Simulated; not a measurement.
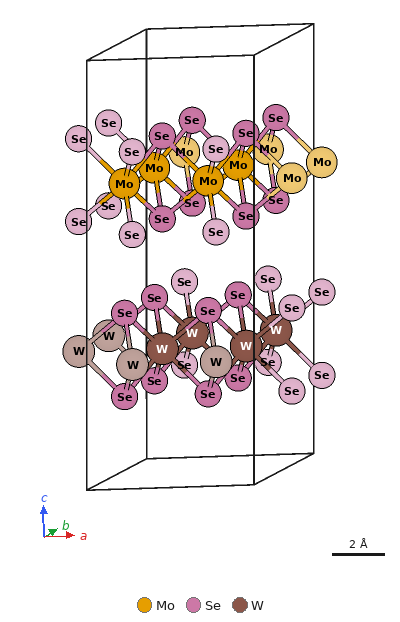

Figure 1. The input geometry (ball-and-stick view of the 2 × 2 repeat of the cell, with the vacuum cut short, seen slightly off an axis; neighbours outside the cell are drawn fainter).

# Single-point calculation of MoWSe4 (part 1 of 2)

MoWSe4 (6 atoms in the cell), computed with DFT PBE+U, scalar-relativistic, plane waves, PAW, Ueff = 6 eV on Mo atom 1 d; Ueff = 6 eV on W atom 6 d, spin-polarised.

The structure derives from a Materials Project entry. It belongs to a series of runs on one base structure; here: random orbitals: harmonics, low filling. Figures and captions count atoms from 1; the log counts them from 0 in places.

Output
```
Mo: projections on atomic orbitals take those of the free atom [Ar 3d10] 4s2 4p6 4d5 5s1, of charge +0.00 (hamiltonian.pseudopotentials.projection_atoms); the dataset's partial waves leave at most 6.0e-6 of an orbital's norm unspanned inside its sphere
Se: projections on atomic orbitals take those of the free atom [Ar] 3d10 4s2 4p4, of charge +0.00 (hamiltonian.pseudopotentials.projection_atoms); the dataset's partial waves leave at most 2.3e-6 of an orbital's norm unspanned inside its sphere
W: projections on atomic orbitals take those of the free atom [Kr 4d10 4f14] 5s2 5p6 5d4 6s2, of charge +0.00 (hamiltonian.pseudopotentials.projection_atoms); the dataset's partial waves leave at most 6.5e-5 of an orbital's norm unspanned inside its sphere
Engine: dft, x86_64-unknown-linux-gnu
Pseudopotentials: kind: paw
Pseudopotential: Mo, paw, valence charge 14, recommended cutoff 420 eV (normal), Mo.paw
Pseudopotential: Se, paw, valence charge 16, recommended cutoff 420 eV (normal), Se.paw
Pseudopotential: W, paw, valence charge 14, recommended cutoff 420 eV (normal), W.paw
Functional definition: PBE
  parameter kappa = 0.804
  parameter beta = 0.06672455060314922
  exchange = pbe_x(kappa = kappa, mu = beta*pi^2/3)
  correlation = pbe_c(beta = beta)
Crystal: 6 atoms, lattice volume = 217.244 Å³
Basis set: ecut = 420 eV, 4313 PW (Γ), exchange–correlation on 48×48×320 points (8 copies of the dense FFT grid, shifted against one another)
Bands: 57, of which v1, the nominal top of the filled ones, is band 46 counted from 1 (45 counted from 0)
Symmetry: 2 space group operations
Space group: Cm (ITA 8), of the structure as read, at distance tolerance 6.0e-5 Å
Magnetic group: BNS 8.32 (UNI 39), of the structure as read, at distance tolerance 6.0e-5 Å
k-points: 16 of 49 (time reversal used)
Non-local potential: Mo, projectors of the file, l = 0: 3, l = 1: 2, l = 2: 2, l = 3: 1
Non-local potential: Se, projectors of the file, l = 0: 2, l = 1: 2, l = 2: 3, l = 3: 1
Non-local potential: W, projectors of the file, l = 0: 3, l = 1: 2, l = 2: 2, l = 3: 1
PAW form: soft (Blöchl's): semilocal exchange-correlation on the pseudo side does not see the compensation charge
PAW one-centre angular grid: Mo, 590 points (default); XC on 64 Gauss nodes
PAW one-centre angular grid: Se, 590 points (default); XC on 64 Gauss nodes
PAW one-centre angular grid: W, 590 points (default); XC on 64 Gauss nodes
Starting moments: Σ|m| = 2 μB on 2 of 6 sites
Starting magnetic order: compensated ferrimagnet; no operation exchanges its spin sublattices
Initial wavefunctions: pseudopotential atomic-orbital guess
Functional: x = pbe(κ = 0.804, μ = 0.2195149727645171), c = pbe(β = 0.06672455060314922)
SCF iter   1: F=—  HF=-37201.460209 eV  |F-HF|=—  |Δ(HF+E_count)|=         —  Δρ=3.79e-2 (↑3.39e-2 ↓3.79e-2)  dr2=1.60e1  dr2_m=6.65e-1  M=1.552 μB ∫|m|=2.449 μB  β_m=0.30  ethr=3.10e-3  ⟨swp⟩=7.6  Hψ=7171  notcnv=0  defer=16
preconditioner: auto → none  [metal: Δε(μ)=0.003 eV  Ē_g=10.147 eV  σ=0.050 eV  W_gap=0.04  n_scr=58 (ndim 8)  ℏωp=15.1 eV  f_vac=0.419  D(μ)=2.09/eV (n_scr^D=8)  sad-step TF]
SCF iter   2: F=—  HF=-37199.447157 eV  |F-HF|=—  |Δ(HF+E_count)|=    2.01e0  Δρ=2.51e-2 (↑2.15e-2 ↓2.51e-2)  dr2=4.84e0  dr2_m=3.73e-1  M=1.662 μB ∫|m|=2.466 μB  β_m=0.30  ethr=3.10e-3  ⟨swp⟩=3.0  Hψ=3018  notcnv=0  defer=114
SCF iter   3: F=—  HF=-37199.909584 eV  |F-HF|=—  |Δ(HF+E_count)|=   4.62e-1  Δρ=1.96e-2 (↑1.65e-2 ↓1.96e-2)  dr2=4.39e1  dr2_m=2.37e-1  M=-0.204 μB ∫|m|=2.204 μB  β_m=0.30  ethr=3.10e-3  ⟨swp⟩=3.6  Hψ=3908  notcnv=0  defer=126
SCF iter   4: F=—  HF=-37198.675561 eV  |F-HF|=—  |Δ(HF+E_count)|=    1.23e0  Δρ=1.09e-2 (↑9.92e-3 ↓1.09e-2)  dr2=1.11e0  dr2_m=1.58e-1  M=1.630 μB ∫|m|=2.530 μB  β_m=0.30  ethr=3.10e-3  ⟨swp⟩=2.8  Hψ=2438  notcnv=0  defer=96
SCF iter   5: F=—  HF=-37198.715250 eV  |F-HF|=—  |Δ(HF+E_count)|=   3.97e-2  Δρ=7.36e-3 (↑6.97e-3 ↓7.36e-3)  dr2=5.14e-1  dr2_m=8.45e-2  M=1.635 μB ∫|m|=2.553 μB  β_m=0.30  ethr=1.21e-3  ⟨swp⟩=2.2  Hψ=2404  notcnv=0  defer=86
SCF iter   6: F=—  HF=-37198.751149 eV  |F-HF|=—  |Δ(HF+E_count)|=   3.59e-2  Δρ=5.36e-3 (↑4.90e-3 ↓5.36e-3)  dr2=8.86e-2  dr2_m=4.91e-2  M=1.660 μB ∫|m|=2.549 μB  β_m=0.30  ethr=5.58e-4  ⟨swp⟩=2.0  Hψ=2362  notcnv=0  defer=90
Mixer restart at iter 6: flushing history
SCF iter   7: F=—  HF=-37201.783579 eV  |F-HF|=—  |Δ(HF+E_count)|=         —  Δρ=7.53e-3 (↑7.53e-3 ↓4.38e-3)  dr2=1.01e0  dr2_m=2.25e-2  M=1.601 μB ∫|m|=2.404 μB  β_m=0.30  ethr=9.63e-5  ⟨swp⟩=2.9  Hψ=2820  notcnv=0  defer=91
SCF iter   8: F=—  HF=-37204.122150 eV  |F-HF|=—  |Δ(HF+E_count)|=    2.34e0  Δρ=1.35e-2 (↑1.10e-2 ↓1.35e-2)  dr2=2.66e1  dr2_m=7.15e-2  M=0.285 μB ∫|m|=2.090 μB  β_m=0.30  ethr=9.63e-5  ⟨swp⟩=4.3  Hψ=4428  notcnv=0  defer=112
SCF iter   9: F=—  HF=-37204.566080 eV  |F-HF|=—  |Δ(HF+E_count)|=   4.44e-1  Δρ=8.43e-3 (↑7.68e-3 ↓8.43e-3)  dr2=7.30e0  dr2_m=2.35e-2  M=1.306 μB ∫|m|=2.278 μB  β_m=0.30  ethr=9.63e-5  ⟨swp⟩=3.9  Hψ=4041  notcnv=0  defer=100
SCF iter  10: F=—  HF=-37205.113659 eV  |F-HF|=—  |Δ(HF+E_count)|=   5.48e-1  Δρ=7.04e-3 (↑5.27e-3 ↓7.04e-3)  dr2=2.59e0  dr2_m=2.87e-2  M=1.584 μB ∫|m|=2.271 μB  β_m=0.30  ethr=9.63e-5  ⟨swp⟩=3.9  Hψ=3734  notcnv=0  defer=92
SCF iter  11: F=—  HF=-37205.311911 eV  |F-HF|=—  |Δ(HF+E_count)|=   1.98e-1  Δρ=5.05e-3 (↑5.05e-3 ↓4.95e-3)  dr2=1.11e0  dr2_m=2.41e-2  M=1.588 μB ∫|m|=2.228 μB  β_m=0.30  ethr=9.63e-5  ⟨swp⟩=3.7  Hψ=3153  notcnv=0  defer=93
SCF iter  12: F=—  HF=-37205.479246 eV  |F-HF|=—  |Δ(HF+E_count)|=   1.67e-1  Δρ=4.03e-3 (↑3.96e-3 ↓4.03e-3)  dr2=1.24e-1  dr2_m=2.48e-2  M=1.632 μB ∫|m|=2.184 μB  β_m=0.30  ethr=9.63e-5  ⟨swp⟩=3.0  Hψ=2888  notcnv=0  defer=92
SCF iter  13: F=—  HF=-37205.600196 eV  |F-HF|=—  |Δ(HF+E_count)|=   1.21e-1  Δρ=3.39e-3 (↑3.39e-3 ↓3.37e-3)  dr2=1.24e-2  dr2_m=1.99e-2  M=1.632 μB ∫|m|=2.181 μB  β_m=0.30  ethr=9.63e-5  ⟨swp⟩=2.3  Hψ=2377  notcnv=0  defer=88
SCF iter  14: F=—  HF=-37205.689591 eV  |F-HF|=—  |Δ(HF+E_count)|=   8.94e-2  Δρ=3.25e-3 (↑2.66e-3 ↓3.25e-3)  dr2=6.86e-3  dr2_m=1.62e-2  M=1.633 μB ∫|m|=2.192 μB  β_m=0.30  ethr=1.35e-5  ⟨swp⟩=2.1  Hψ=2656  notcnv=0  defer=88
SCF iter  15: F=—  HF=-37205.749795 eV  |F-HF|=—  |Δ(HF+E_count)|=   6.02e-2  Δρ=2.70e-3 (↑2.59e-3 ↓2.70e-3)  dr2=2.11e-3  dr2_m=1.36e-2  M=1.632 μB ∫|m|=2.215 μB  β_m=0.30  ethr=7.46e-6  ⟨swp⟩=2.1  Hψ=2300  notcnv=0  defer=87
Mixer restart at iter 15: flushing history
spin-set hold released at iteration 15 (site moments contracting): the magnetisation degrees of freedom join the quasi-Newton model from the next iteration; the mixer history was flushed
SCF iter  16: F=—  HF=-37205.792673 eV  |F-HF|=—  |Δ(HF+E_count)|=   4.29e-2  Δρ=2.65e-3 (↑2.65e-3 ↓2.26e-3)  dr2=4.09e-3  dr2_m=1.15e-2  M=1.631 μB ∫|m|=2.248 μB  β_m=0.65  ethr=2.29e-6  ⟨swp⟩=2.1  Hψ=2647  notcnv=0  defer=86
SCF iter  17: F=—  HF=-37205.898462 eV  |F-HF|=—  |Δ(HF+E_count)|=   1.06e-1  Δρ=3.58e-3 (↑1.81e-3 ↓3.58e-3)  dr2=2.29e-1  dr2_m=5.82e-3  M=1.633 μB ∫|m|=2.380 μB  β_m=0.20  ethr=2.29e-6  ⟨swp⟩=3.8  Hψ=4372  notcnv=0  defer=86  recentre
SCF iter  18: F=—  HF=-37205.859914 eV  |F-HF|=—  |Δ(HF+E_count)|=   3.85e-2  Δρ=2.08e-3 (↑1.79e-3 ↓2.08e-3)  dr2=2.11e-2  dr2_m=6.90e-3  M=1.632 μB ∫|m|=2.358 μB  β_m=0.34  ethr=2.29e-6  ⟨swp⟩=3.3  Hψ=4419  notcnv=0  defer=87
SCF iter  19: F=—  HF=-37205.909885 eV  |F-HF|=—  |Δ(HF+E_count)|=   5.00e-2  Δρ=1.48e-3 (↑1.48e-3 ↓1.23e-3)  dr2=1.81e-2  dr2_m=2.99e-3  M=1.631 μB ∫|m|=2.598 μB  β_m=0.40  ethr=2.29e-6  ⟨swp⟩=3.0  Hψ=3990  notcnv=0  defer=87
SCF iter  20: F=—  HF=-37205.920156 eV  |F-HF|=—  |Δ(HF+E_count)|=   1.03e-2  Δρ=9.12e-4 (↑9.12e-4 ↓8.45e-4)  dr2=5.86e-4  dr2_m=1.48e-3  M=1.633 μB ∫|m|=2.700 μB  β_m=0.63  ethr=2.29e-6  ⟨swp⟩=2.1  Hψ=3502  notcnv=0  defer=88
SCF iter  21: F=—  HF=-37205.931080 eV  |F-HF|=—  |Δ(HF+E_count)|=   1.09e-2  Δρ=7.97e-4 (↑7.97e-4 ↓6.67e-4)  dr2=1.30e-3  dr2_m=9.81e-4  M=1.667 μB ∫|m|=2.878 μB  β_m=0.81  ethr=6.37e-7  ⟨swp⟩=3.0  Hψ=3859  notcnv=0  defer=88
SCF iter  22: F=—  HF=-37205.947908 eV  |F-HF|=—  |Δ(HF+E_count)|=   1.68e-2  Δρ=2.26e-3 (↑2.26e-3 ↓1.77e-3)  dr2=1.20e-2  dr2_m=7.39e-3  M=1.834 μB ∫|m|=3.054 μB  β_m=0.91  ethr=6.37e-7  ⟨swp⟩=3.0  Hψ=3979  notcnv=0  defer=88  recentre
SCF iter  23: F=—  HF=-37205.949138 eV  |F-HF|=—  |Δ(HF+E_count)|=   1.23e-3  Δρ=2.30e-3 (↑2.30e-3 ↓1.78e-3)  dr2=1.60e-2  dr2_m=7.39e-3  M=1.835 μB ∫|m|=3.055 μB  β_m=0.95  ethr=6.37e-7  ⟨swp⟩=1.7  Hψ=2013  notcnv=0  defer=89
SCF iter  24: F=—  HF=-37205.941893 eV  |F-HF|=—  |Δ(HF+E_count)|=   7.24e-3  Δρ=2.25e-3 (↑2.25e-3 ↓1.61e-3)  dr2=4.84e-3  dr2_m=7.03e-3  M=1.808 μB ∫|m|=3.032 μB  β_m=0.38  ethr=6.37e-7  ⟨swp⟩=3.0  Hψ=3856  notcnv=0  defer=89
SCF iter  25: F=—  HF=-37205.951988 eV  |F-HF|=—  |Δ(HF+E_count)|=   1.01e-2  Δρ=1.98e-3 (↑1.89e-3 ↓1.98e-3)  dr2=1.12e-2  dr2_m=6.95e-3  M=1.837 μB ∫|m|=3.086 μB  β_m=0.99  ethr=6.37e-7  ⟨swp⟩=3.0  Hψ=3571  notcnv=0  defer=93
SCF iter  26: F=—  HF=-37205.974360 eV  |F-HF|=—  |Δ(HF+E_count)|=   2.24e-2  Δρ=2.82e-3 (↑2.82e-3 ↓1.79e-3)  dr2=1.11e-2  dr2_m=9.70e-3  M=1.902 μB ∫|m|=3.215 μB  β_m=0.99  ethr=6.37e-7  ⟨swp⟩=2.8  Hψ=3663  notcnv=0  defer=93
SCF iter  27: F=—  HF=-37205.959260 eV  |F-HF|=—  |Δ(HF+E_count)|=   1.51e-2  Δρ=2.12e-3 (↑2.12e-3 ↓1.80e-3)  dr2=1.63e-2  dr2_m=7.10e-3  M=1.837 μB ∫|m|=3.103 μB  β_m=0.15  ethr=6.37e-7  ⟨swp⟩=3.0  Hψ=3936  notcnv=0  defer=93
SCF iter  28: F=—  HF=-37205.978389 eV  |F-HF|=—  |Δ(HF+E_count)|=   1.91e-2  Δρ=2.57e-3 (↑2.57e-3 ↓2.31e-3)  dr2=1.10e-2  dr2_m=1.13e-2  M=1.952 μB ∫|m|=3.181 μB  β_m=0.46  ethr=6.37e-7  ⟨swp⟩=3.0  Hψ=3890  notcnv=0  defer=93
SCF iter  29: F=—  HF=-37206.036834 eV  |F-HF|=—  |Δ(HF+E_count)|=   5.84e-2  Δρ=2.43e-3 (↑2.43e-3 ↓2.12e-3)  dr2=1.21e-2  dr2_m=9.67e-3  M=2.000 μB ∫|m|=3.356 μB  β_m=0.09  ethr=6.37e-7  ⟨swp⟩=3.0  Hψ=3841  notcnv=0  defer=94
SCF iter  30: F=—  HF=-37206.064046 eV  |F-HF|=—  |Δ(HF+E_count)|=   2.72e-2  Δρ=2.72e-3 (↑2.72e-3 ↓1.79e-3)  dr2=2.17e-3  dr2_m=9.52e-3  M=2.000 μB ∫|m|=3.444 μB  β_m=0.44  ethr=6.37e-7  ⟨swp⟩=2.9  Hψ=3556  notcnv=0  defer=93
SCF iter  31: F=—  HF=-37205.961616 eV  |F-HF|=—  |Δ(HF+E_count)|=   1.02e-1  Δρ=2.04e-3 (↑2.04e-3 ↓1.90e-3)  dr2=1.35e-3  dr2_m=7.57e-3  M=1.840 μB ∫|m|=3.064 μB  β_m=0.42  ethr=6.37e-7  ⟨swp⟩=3.8  Hψ=4532  notcnv=0  defer=93
SCF iter  32: F=—  HF=-37206.075190 eV  |F-HF|=—  |Δ(HF+E_count)|=   1.14e-1  Δρ=3.18e-3 (↑3.18e-3 ↓2.10e-3)  dr2=6.26e-3  dr2_m=1.33e-2  M=2.000 μB ∫|m|=3.413 μB  β_m=0.36  ethr=6.37e-7  ⟨swp⟩=3.8  Hψ=4772  notcnv=0  defer=97
SCF iter  33: F=—  HF=-37206.150321 eV  |F-HF|=—  |Δ(HF+E_count)|=   7.51e-2  Δρ=1.15e-3 (↑1.15e-3 ↓1.02e-3)  dr2=8.58e-3  dr2_m=1.37e-3  M=2.000 μB ∫|m|=3.630 μB  β_m=0.68  ethr=6.37e-7  ⟨swp⟩=4.3  Hψ=5532  notcnv=0  defer=106
SCF iter  34: F=—  HF=-37206.152156 eV  |F-HF|=—  |Δ(HF+E_count)|=   1.84e-3  Δρ=6.74e-4 (↑5.46e-4 ↓6.74e-4)  dr2=4.29e-3  dr2_m=5.13e-4  M=2.000 μB ∫|m|=3.737 μB  β_m=0.65  ethr=6.37e-7  ⟨swp⟩=3.0  Hψ=4048  notcnv=0  defer=106
SCF iter  35: F=—  HF=-37206.151027 eV  |F-HF|=—  |Δ(HF+E_count)|=   1.13e-3  Δρ=8.95e-4 (↑8.95e-4 ↓3.05e-4)  dr2=3.12e-3  dr2_m=5.76e-4  M=2.000 μB ∫|m|=3.654 μB  β_m=0.55  ethr=6.37e-7  ⟨swp⟩=3.0  Hψ=3833  notcnv=0  defer=106
SCF iter  36: F=—  HF=-37206.151884 eV  |F-HF|=—  |Δ(HF+E_count)|=   8.57e-4  Δρ=7.06e-4 (↑7.06e-4 ↓2.37e-4)  dr2=1.89e-3  dr2_m=3.94e-4  M=2.000 μB ∫|m|=3.662 μB  β_m=0.47  ethr=6.37e-7  ⟨swp⟩=2.0  Hψ=2431  notcnv=0  defer=106
SCF iter  37: F=—  HF=-37206.150309 eV  |F-HF|=—  |Δ(HF+E_count)|=   1.57e-3  Δρ=8.40e-4 (↑8.40e-4 ↓2.90e-4)  dr2=9.77e-4  dr2_m=6.04e-4  M=2.000 μB ∫|m|=3.651 μB  β_m=0.51  ethr=6.37e-7  ⟨swp⟩=2.0  Hψ=2232  notcnv=0  defer=106
SCF iter  38: F=—  HF=-37206.154112 eV  |F-HF|=—  |Δ(HF+E_count)|=   3.80e-3  Δρ=2.72e-4 (↑2.72e-4 ↓2.04e-4)  dr2=1.04e-4  dr2_m=9.85e-5  M=2.000 μB ∫|m|=3.669 μB  β_m=0.62  ethr=6.37e-7  ⟨swp⟩=2.6  Hψ=3285  notcnv=0  defer=106
SCF iter  39: F=—  HF=-37206.153557 eV  |F-HF|=—  |Δ(HF+E_count)|=   5.55e-4  Δρ=4.61e-4 (↑4.61e-4 ↓1.97e-4)  dr2=6.52e-4  dr2_m=1.98e-4  M=2.000 μB ∫|m|=3.711 μB  β_m=0.56  ethr=1.13e-7  ⟨swp⟩=3.1  Hψ=3914  notcnv=0  defer=106  recentre
SCF iter  40: F=—  HF=-37206.154564 eV  |F-HF|=—  |Δ(HF+E_count)|=   1.01e-3  Δρ=1.21e-4 (↑1.21e-4 ↓1.16e-4)  dr2=1.42e-4  dr2_m=2.13e-5  M=2.000 μB ∫|m|=3.682 μB  β_m=0.50  ethr=1.13e-7  ⟨swp⟩=3.0  Hψ=3644  notcnv=0  defer=107
SCF iter  41: F=—  HF=-37206.154670 eV  |F-HF|=—  |Δ(HF+E_count)|=   1.06e-4  Δρ=6.12e-5 (↑6.12e-5 ↓2.41e-5)  dr2=6.92e-6  dr2_m=2.80e-6  M=2.000 μB ∫|m|=3.692 μB  β_m=0.62  ethr=1.13e-7  ⟨swp⟩=2.0  Hψ=2380  notcnv=0  defer=107
SCF iter  42: F=—  HF=-37206.154602 eV  |F-HF|=—  |Δ(HF+E_count)|=   6.80e-5  Δρ=2.05e-5 (↑2.05e-5 ↓1.31e-5)  dr2=4.07e-6  dr2_m=3.68e-7  M=2.000 μB ∫|m|=3.696 μB  β_m=0.72  ethr=7.52e-9  ⟨swp⟩=3.0  Hψ=3489  notcnv=0  defer=106
SCF iter  43: F=—  HF=-37206.154604 eV  |F-HF|=—  |Δ(HF+E_count)|=   2.07e-6  Δρ=9.54e-6 (↑9.54e-6 ↓6.27e-6)  dr2=1.05e-6  dr2_m=6.35e-8  M=2.000 μB ∫|m|=3.697 μB  β_m=0.70  ethr=4.42e-9  ⟨swp⟩=2.0  Hψ=2333  notcnv=0  defer=106
SCF iter  44: F=—  HF=-37206.154604 eV  |F-HF|=—  |Δ(HF+E_count)|=   2.48e-7  Δρ=4.83e-6 (↑4.83e-6 ↓4.62e-6)  dr2=6.62e-7  dr2_m=1.13e-8  M=2.000 μB ∫|m|=3.697 μB  β_m=0.56  ethr=1.14e-9  ⟨swp⟩=2.1  Hψ=2389  notcnv=0  defer=106
SCF iter  45: F=—  HF=-37206.154604 eV  |F-HF|=—  |Δ(HF+E_count)|=   8.79e-8  Δρ=6.38e-6 (↑6.38e-6 ↓3.28e-6)  dr2=1.09e-6  dr2_m=1.06e-8  M=2.000 μB ∫|m|=3.697 μB  β_m=0.41  ethr=7.19e-10  ⟨swp⟩=2.2  Hψ=2249  notcnv=0  defer=106
SCF iter  46: F=—  HF=-37206.154604 eV  |F-HF|=—  |Δ(HF+E_count)|=   7.24e-8  Δρ=4.52e-6 (↑4.52e-6 ↓2.03e-6)  dr2=2.72e-7  dr2_m=6.67e-9  M=2.000 μB ∫|m|=3.697 μB  β_m=0.42  ethr=7.19e-10  ⟨swp⟩=2.0  Hψ=1955  notcnv=0  defer=106
SCF iter  47: F=-37206.154604 eV  HF=-37206.154604 eV  |F-HF|=1.12e-8  |Δ(HF+E_count)|=   1.29e-8  Δρ=2.22e-6 (↑2.22e-6 ↓8.11e-7)  dr2=2.96e-8  dr2_m=3.33e-9  M=2.000 μB ∫|m|=3.697 μB  ethr=1.09e-10  ⟨swp⟩=13.2  Hψ=8164  notcnv=0
WARN: hamiltonian.hubbard: on 3 of 4 specified blocks the occupation matrix of this SCF's result fails the test of the specified filling. At site 0 ↑ (sites count from 0 in the list of atoms of the cell that this SCF solves) the least filled combination of the orbitals specified full has occupation 0.869, and the fullest combination of the orbitals specified empty has occupation 0.870; the filling counts as kept where the first is at least 0.75 and exceeds the second by more than 0.25. The same holds at site 0 ↓, site 5 ↑. The state of this SCF's result may not hold the specified filling, though these bounds can also misjudge a state that does. This warning does not say which state is lower in energy, or whether the specified filling is a self-consistent state at all; see hamiltonian.hubbard.sites[].starting_ns, Limitations, and scf.initial_density.shell_occupations in the input reference
SCF 1 converged in 47 iterations: F = -37206.154604 eV  dr2 = 2.96e-8
  greatest PAW one-centre occupation: 1.000 electrons in one spin orbital (limit 2), on the Se atom at site 3 (counted from 0), in its partial waves of l = 2
```

Cost: the run behind this (6 atoms in its input) took 47 s on 4 threads of Intel Xeon at 2.7 GHz, with a peak memory of 0.89 GiB. Command: `dft run input.yaml --threads 4 --pin off --max-ram 6144MiB --backend cpu --events-out ev --progress --plain --runs-dir out`. The host was shared, so the time is rough. The program was a development build.
